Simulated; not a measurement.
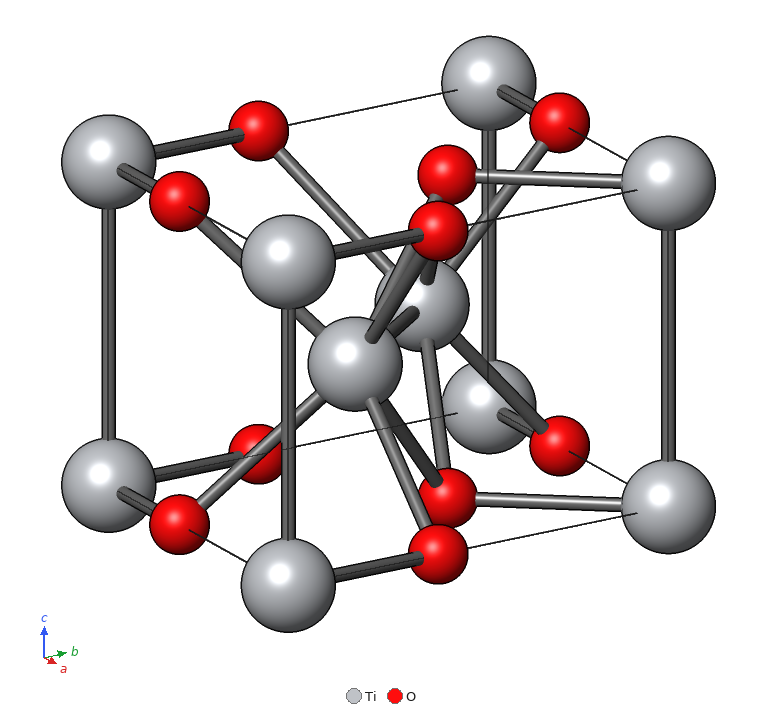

An orthographic ball-and-stick view of the structure, slightly off an axis. The conventional unit cell is drawn as a box. Cell: a = 4.98 Å, b = 4.98 Å, c = 2.87 Å, α = 90.00°, β = 90.00°, γ = 120.00°.

Starting structure: a structure listed in the Materials Project. Earlier steps of the study may have refined or changed the cell and positions. It was run through an electronic-structure code as a DFT input.

Summary of the structure:

Answer. The formula is TiO. Its lattice is primitive hexagonal, its space group P-62m (No. 189). With Z = 3, the cell contains 3 Ti, 3 O. Each O has five Ti at about 2.0 to 2.1 Å. Ti takes two kinds of site: 2d with six O and five Ti (about 2.1 Å to O, 2.9 Å to Ti); 1a with three O and two Ti in a distorted trigonal bipyramidal arrangement (about 2.0 Å to O, 2.9 Å to Ti). Some metal-metal contacts may not be counted. The bonds build a three-dimensional framework.

Level of theory and settings: DFT r2SCAN, scalar-relativistic, plane waves, PAW, plane waves up to 500 eV, a 12×12×12 k-point mesh, Gaussian smearing of 0.1 eV, no spin polarisation.

Is the electronic structure metallic or gapped?

Answer. No gap: in this calculation bands cross the Fermi level.

What net charge does each kind of atom have (Bader)?

Answer. Ti +1.17 to +1.49 e; O -1.39 e.

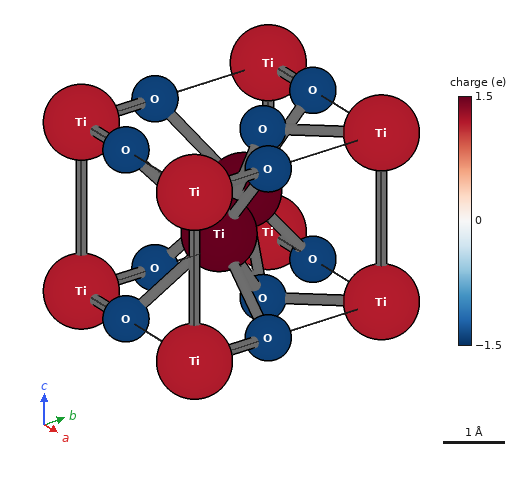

The atoms coloured by those charges. The run's cell of 6 atoms is drawn.

Does this geometry sit at a stationary point of the energy?

Answer. Yes. All forces vanish to within 0.01 eV/Å. The pressure is 0.0 GPa, close to zero.

Cost: a run of the r2SCAN single point behind this (6 atoms in its input) needed 3.5 min of wall time on one thread of Intel Xeon Platinum 8259CL (Skylake/Cascade Lake). Command: `dft run input.yaml --threads 1 --pin off --max-ram 2560MiB --backend cpu --events-out ev --progress --plain --runs-dir out`. The host was shared with other jobs. The program was a development build.
